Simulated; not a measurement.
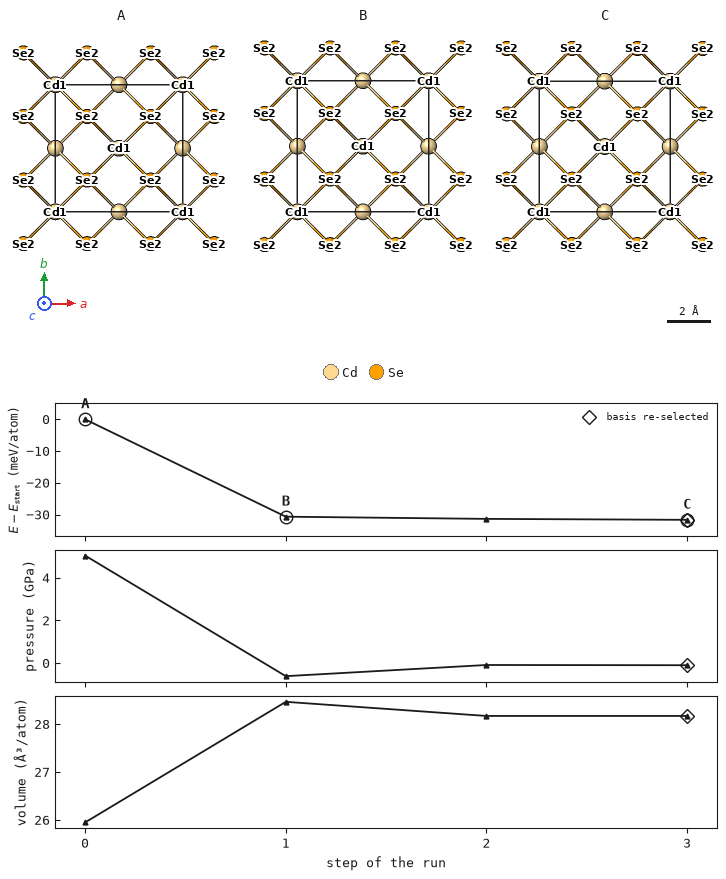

Frames of a relaxation of a crystal of CdSe (a generated structure, set up in F-43m), marked on the history of the run. The picture is a ball-and-stick view of the conventional cell (4 times the calculation's cell), seen along the c axis. Lengths and directions refer to the drawn axes.

Case: S → Se, Zn → Cd on all its sites, cell and atoms relaxed.

Method: DFT PBEsol, scalar-relativistic, plane waves, PAW. Set-up: plane-wave cutoff 420 eV; k-point mesh 8 × 8 × 8; occupations gaussian; smearing width 0.02 eV; no spin polarisation; cell and atoms relaxed; force threshold 0.01 eV/Å; at most 60 steps.

What happens along the run?

The atoms keep their places relative to the cell (all moves are under 0.005 Å). The drawn cell changes as follows: a = b = c 5.921 → 6.086 Å (+2.8 %); the volume changes by +8.6 %. Among the contacts that change: Cd1–Se2 2.564 → 2.635 Å. The space group stays F-43m (No. 216). After 2 accepted moves (3 points after the start) the energy has fallen by 31.6 meV per atom. All forces vanish by symmetry, so only the cell relaxes. The pressure goes from 5.05 to −0.10 GPa. The SCF was repeated once at an unchanged geometry on a basis and grid sized afresh for the cell, which shifted the energy by 0.3 meV per atom at most. The run took 21 s on 1 thread of Intel(R) Xeon(R) Platinum 8259CL CPU @ 2.50GHz (Skylake/Cascade Lake), with other jobs on the host, peak memory 0.42 GiB. Energy changes below include the shifts from bases selected anew. From step 0 to 1: volume +9.7 %, energy −30.6 meV per atom. From step 1 to 3: volume −1.0 %, energy −1.0 meV per atom.

```tsv
step	E − E(0), meV/atom	pressure, GPa	volume, Å³/atom	note
0	0.00	5.05	25.950	
1	-30.65	-0.61	28.465	
2	-31.34	-0.09	28.171	
3	-31.64	-0.10	28.171	same geometry, new basis
```
